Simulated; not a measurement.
C (slab)

The calculation's input:

```
crystal:
  lattice:
    - [2.4649796692, 0.0, 0.0]
    - [-1.2324898346, 2.1347350134, 0.0]
    - [0.0, 0.0, 25.7384334293]
  atoms:
    - { symbol: C, position: [0.0, 0.0, 0.3302454386] }
    - { symbol: C, position: [0.3333333333, 0.6666666667, 0.3302454294] }
    - { symbol: C, position: [0.0, 0.0, 0.4611476012] }
    - { symbol: C, position: [0.6666666667, 0.3333333333, 0.4611475919] }
    - { symbol: C, position: [0.0, 0.0, 0.5920497637] }
    - { symbol: C, position: [0.3333333333, 0.6666666667, 0.5920497545] }
    - { symbol: C, position: [0.0, 0.0, 0.651105417] }
basis:
  ecutwfc: 420
kpoints:
  mp_grid: { grid: [12, 12, 1] }
hamiltonian:
  xc: pbe
  dispersion: d3bj
scf:
  occupations: { method: gaussian, width: 0.1 }
output:
  forces: true
  eigenvalues: true
  write_density: true
  write_potential: true
  elf: true
  volumetric_format: npy
relax:
  adjacent_minimum: "off"
  f_tol: 0.03
  max_steps: 70
  constraints: [{ sites: [0, 1] }]
efield:
  axis: 3
  dipole_correction: true
  ramp_width: 0.04
```

Launched as:

```sh
dft run input.yaml --threads 1 --pin off --max-ram 2560MiB --backend cpu --events-out ev --progress --plain --runs-dir out
```

The fields are those of the relaxed geometry.

All numbers below come from an electronic-structure code, DFT PBE+D3(BJ), scalar-relativistic, plane waves, PAW.

In a PAW calculation such maps are meaningful between the atoms, not at the nuclei.

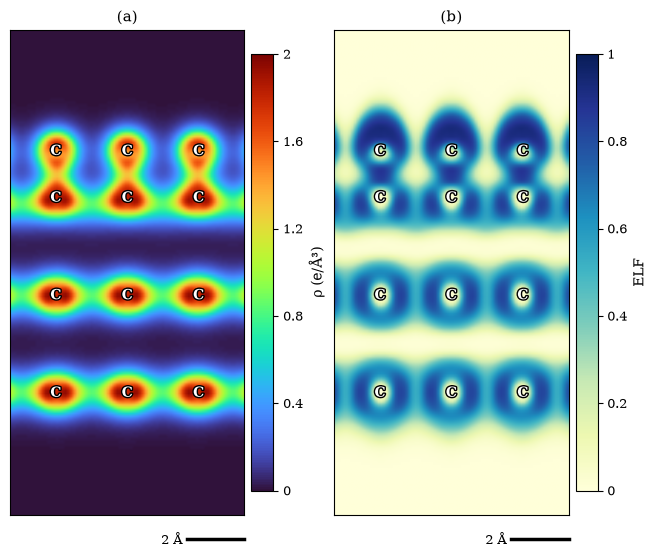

Figure 1. (a) valence charge density (pseudo); (b) ELF on the (100) plane of the calculation cell, a cut from vacuum to vacuum.

> Read the bonding off the picture.

- The plane passes through C nuclei.
- Atoms just off the plane (C, 0.7 Å away) can leave unmarked features too.
- C–C (1.61 Å): the density is about 1.3 e/Å³ at the midpoint; the ELF peaks at about 0.90 between the atoms.
- The density dies away to nearly zero in the vacuum.

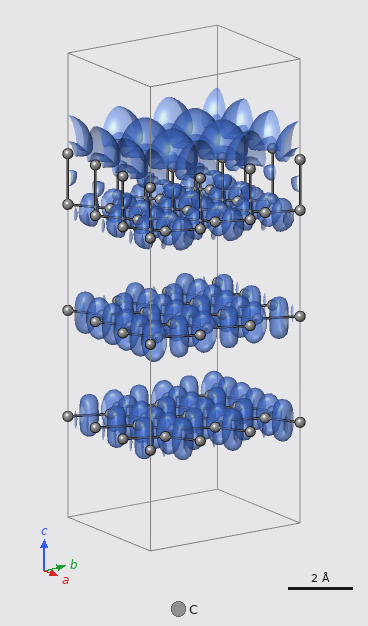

Figure 2. Isosurface of the electron localisation function at 0.8 (blue), seen slightly off an axis. Only the valence region is drawn (cores and ρ < 0.01 e/Å³ removed). Sticks mark near contacts.

> Identify the bonds, lone pairs and shells in this picture.

The surface consists of ten regions between bonded C–C atoms and one lobe on C, pointing away from the bonds (lone pairs), counted in one cell of 7 atoms. Counts are for one cell; the picture repeats the cell along the surface.


C–C (1.42 Å): the ELF peaks at about 0.95 between the atoms.

> Metal or insulator at this level of theory?

It has no gap at the Fermi level in this calculation.

Cost: the PBE+D3(BJ) relaxation behind this (7 atoms in its input) took 65 s of wall time on one thread of Arm Neoverse V2, with a peak memory of 0.34 GiB. The host was shared, so the time is rough. The program was a development build.
